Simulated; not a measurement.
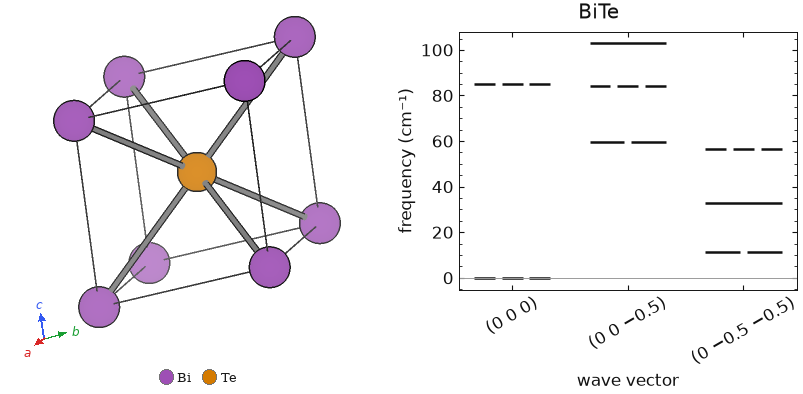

Phonon frequencies at several wave vectors (in fractions of the reciprocal vectors of the given cell) for BiTe, space group Fm-3m (No. 225). Imaginary frequencies are drawn as negative. The cell is drawn beside the plot.

No frequency is imaginary, so the structure is stable to these displacements at the wave vectors computed. The highest mode among the wave vectors computed lies at 102.9 cm⁻¹, at (0 0 −0.5).

How it was computed, with an electronic-structure code: harmonic phonon frequencies at the irreducible points of a q mesh with atoms at rest in the given cell, q in fractions of the reciprocal cell vectors, no long-range term at q = 0, imaginary frequencies are negative, the first points where there are many; plane waves with PAW datasets. Level: PBE, no spin polarisation.

```json
{"setting": "wave cutoff", "value": "420 eV"}
{"setting": "k mesh", "value": "12×12×12"}
{"setting": "occupations", "value": "Fermi–Dirac"}
{"setting": "smearing width", "value": "0.15 eV"}
{"setting": "pressure", "value": "0 GPa"}
{"setting": "phonon method", "value": "linear response"}
{"setting": "q mesh", "value": "2×2×2"}
```

Structure:
```
CELL_PARAMETERS angstrom
0.00000 3.25488 3.25488
3.25488 0.00000 3.25488
3.25488 3.25488 0.00000
ATOMIC_POSITIONS crystal
Bi 0.00000 0.00000 0.00000
Te 0.50000 0.50000 0.50000
```

Keep in mind: levels loosely converged; metal sensitive to the k mesh.

The PBE phonon run behind this took 4.9 min of wall time on 2 threads of Intel Xeon at 2.5 GHz (Skylake/Cascade Lake), with a peak memory of 1.8 GiB. Launch command: `dft run input.yaml --threads 2 --pin off --max-ram 6144MiB --backend cpu --events-out ev --progress --plain --runs-dir out`. The host was shared, and the program was a development build.
